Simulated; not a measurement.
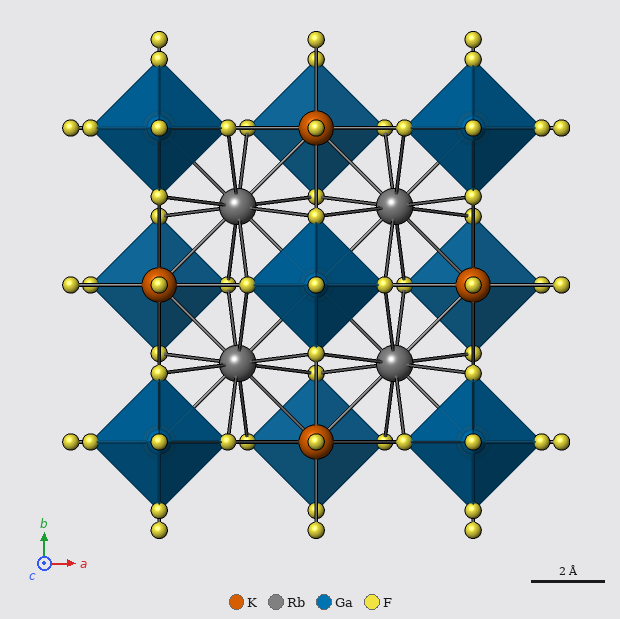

We look at a polyhedral model of the crystal along the c axis. One conventional unit cell is framed, with atoms on its boundary repeated. Some atoms of the next cells are drawn as well.

Cell dimensions are a = 8.61 Å, b = 8.61 Å, c = 8.61 Å, α = 90.00°, β = 90.00°, γ = 90.00°.

The composition is KRb₂GaF₆.

Question: Identify the Bravais lattice.

Answer: Face-centred cubic.

Question: What does the coordination shell of Rb look like?

Answer: Each Rb has twelve F at about 3.1 Å.

Question: Describe the bonded network.

Answer: With all bonds counted the structure is a three-dimensional framework. Leaving out the bonds to K and Rb, what remains is separate GaF6 groups.

Provenance: a structure listed in the Materials Project. The cell was then strained or its atoms displaced on purpose. The atoms were relaxed in a fixed cell with DFT r2SCAN, scalar-relativistic, plane waves, PAW.

The r2SCAN relaxation behind this (10 atoms in its input) took 1.7 min on 2 threads of AMD EPYC (Zen 3), with a peak memory of 0.98 GiB. The host was shared, so the time is rough. The program was a development build.
